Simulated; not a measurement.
Input of the run:

```
crystal:
  lattice:
    - [3.8590823643, 0.0, 0.0]
    - [0.0, 5.4523479519, 0.0]
    - [0.0, 0.0, 24.7181647286]
  atoms:
    - { symbol: Al, position: [0.5, 0.5, 0.3438766629] }
    - { symbol: P, position: [0.0, 0.249678348, 0.3438766629] }
    - { symbol: Ga, position: [0.0, 0.0, 0.4219383315] }
    - { symbol: P, position: [0.5, 0.750321652, 0.4219383315] }
    - { symbol: Al, position: [0.5, 0.5, 0.5] }
    - { symbol: P, position: [0.0, 0.249678348, 0.5] }
    - { symbol: Ga, position: [0.0, 0.0, 0.5780616685] }
    - { symbol: P, position: [0.5, 0.750321652, 0.5780616685] }
    - { symbol: Al, position: [0.5, 0.5, 0.6561233371] }
    - { symbol: P, position: [0.0, 0.249678348, 0.6561233371] }
basis:
  ecutwfc: 420
kpoints:
  mp_grid: { grid: [7, 5, 1] }
hamiltonian:
  xc: pbesol
scf:
  occupations: { method: gaussian, width: 0.05 }
output:
  forces: true
  eigenvalues: true
relax:
  adjacent_minimum: "off"
  f_tol: 0.03
  max_steps: 70
  constraints: [{ sites: [0, 1, 2, 3] }]
efield:
  axis: 3
  dipole_correction: true
  ramp_width: 0.04
```

Launched with:
```bash
dft run input.yaml --threads 2 --pin off --max-ram 5120MiB --backend cpu --events-out ev --progress --plain --runs-dir out
```

What does the potential across the slab give for the band edges against vacuum?

From the vacuum level at the right face the ionisation potential is 5.44 eV and the electron affinity 4.37 eV; at the left face they are 4.90 and 3.83 eV. The slab's gap, their difference before rounding, is 1.07 eV. The vacuum level is 0.54 eV higher at the right than at the left, so the slab carries a dipole along its normal; the ramp in the vacuum, at or near the edge of the plot, is the dipole correction that keeps each side flat. Atoms held fixed in the relaxation can make the faces differ, or add to their difference. The outermost atoms are 7.9 Å apart, which leaves 16.8 Å of vacuum in a cell 24.7 Å high.

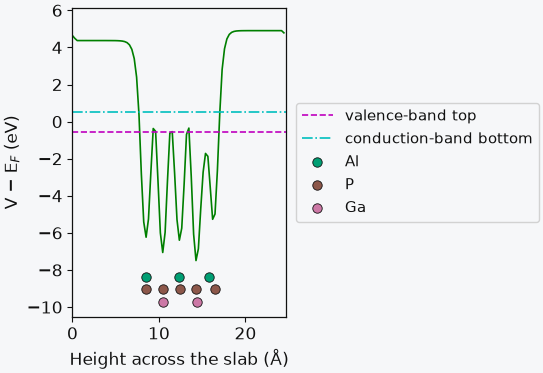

Plane-averaged electrostatic potential energy of an electron across the slab; circles at the bottom mark the heights of the atoms (positions after relaxation).

Run time: a run of the PBEsol relaxation behind this (10 atoms in its input) needed 1.7 min of wall time on 2 threads of Intel Xeon at 2.7 GHz, with a peak memory of 0.78 GiB. The host was shared, so the time is rough. The program was a development build.
